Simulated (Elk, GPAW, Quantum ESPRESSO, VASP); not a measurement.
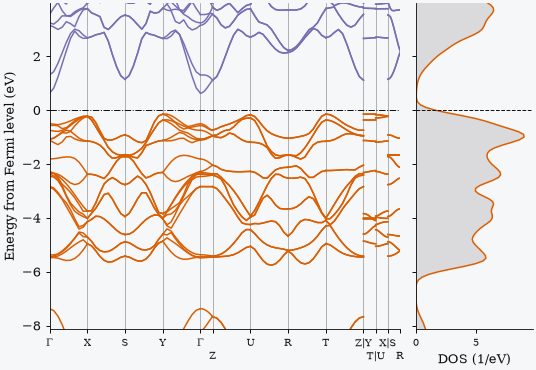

Band structure and density of states. Energies are counted from the Fermi level. The DOS curve is built from the levels of the k mesh with Gaussians 0.55 eV wide, which also blur the band edges; ripples of that width can come from the mesh.

> Which system does the plot belong to?
A. zincblende InP, space group F-43m, 2 atoms in the primitive cell (cubic a = 5.861 Å); MS2+SOC
B. rocksalt BaO, space group Fm-3m, 2 atoms in the primitive cell (cubic a = 5.500 Å); PBEsol
C. Bi₂SO₂, space group Pnnm (No. 58), 10 atoms in the cell (a = 3.88 Å, b = 11.96 Å, c = 3.84 Å, α = 90.00°, β = 90.00°, γ = 90.00°); PBEsol
D. cubic perovskite-type SrFeO₃, space group Pm-3m (No. 221), 5 atoms in the cell (cubic a = 3.829 Å); LDA

C. A semiconductor. The gap along this path is 0.78 eV and indirect, from the valence-band top at T to the conduction-band bottom at Γ; the smallest direct gap is 1.14 eV, at Γ. At U the top valence band lies only 0.02 eV lower. Two bands meet at the valence-band top at T: it is doubly degenerate (spin aside). The top valence band spans 1.1 eV and the lowest conduction band 2.4 eV. A primitive orthorhombic lattice: the path Γ–X–S–Y–Γ–Z–U–R–T–Z|Y–T|U–X|S–R runs through the special points of its Brillouin zone.

Method: PBEsol, VASP PAW PBE potentials, release 64 (Bi_d, S, O), no spin polarisation, no spin-orbit coupling, 8×4×8 k mesh, 520 eV cutoff, Gaussian smearing of 0.02 eV (VASP 6.6.1).

The PAW data sets were made with another functional. Spin-orbit coupling is left out, which matters for Bi. The cell comes from a database of computed structures, and whether it is the stable form of this composition wasn't checked. The cell was derived from a database entry in an earlier step, so it needn't be the measured one. In reduced coordinates of the cell that was run, X is (0, 0, 0.5), S is (0.5, 0, 0.5), Y is (0.5, 0, 0), Z is (0, 0.5, 0), U is (0, 0.5, 0.5), R is (0.5, 0.5, 0.5) and T is (0.5, 0.5, 0).

Wall times: LDA band structure in Quantum ESPRESSO (5 atoms), 77 s on 2 MPI ranks. Time covers all that its run computed. The hosts were shared with other jobs, which can slow a run.
